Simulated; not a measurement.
Consider GaP.

```yaml
crystal:
  lattice:
    - [2.68372, 2.68372, 0.00000]
    - [-2.82135, 2.82135, 0.00000]
    - [0.00000, 0.00000, 5.50507]
  atoms:
    - { symbol: Ga, position: [0.00000, 0.00000, 0.00000] }
    - { symbol: Ga, position: [0.50000, 0.50000, 0.50000] }
    - { symbol: P, position: [0.00000, 0.50000, 0.25000] }
    - { symbol: P, position: [0.50000, 0.00000, 0.75000] }
```

Space group Imm2; changed on purpose from its base cell (strain -0.0500 x Voigt [0, 0, 0, 0, 0, 1], atoms carried along); not relaxed (largest force 0.3 eV/Å).

These are results of an electronic-structure code, DFT PBE, scalar-relativistic, plane waves, PAW, not measurements.

Question: What can the converged valence pseudo-density and electron localisation function tell about the bonding?

Answer: Ga–P (2.34 Å): ρ at the midpoint is about 0.56 e/Å³; the ELF peaks at about 0.90 in the valence shell of P, 0.9 Å from its nucleus, and is about 0.75 at the midpoint.

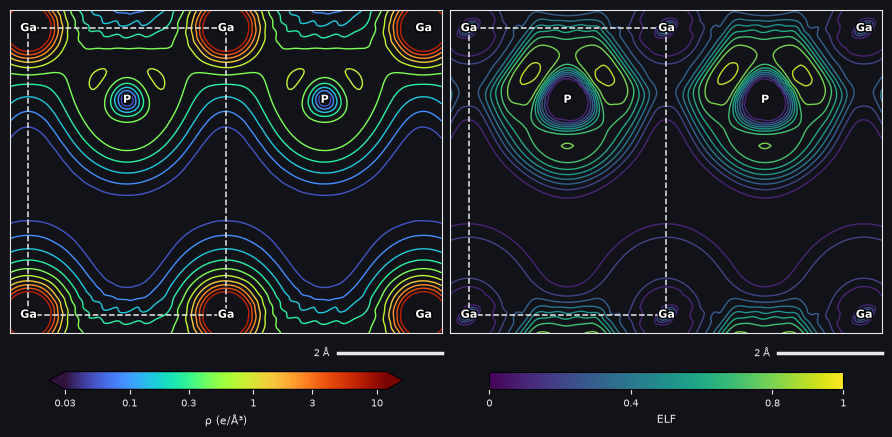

Computed valence pseudo-density and electron localisation function on the (010) plane of the conventional cell, in this order. 

Timing: the PBE single point behind this (2 atoms in its input) needed 9.8 s (wall time) on one thread of Intel Xeon Platinum 8259CL (Skylake/Cascade Lake), with a peak memory of 0.46 GiB. The host was shared, so the time is rough. The program was a development build.
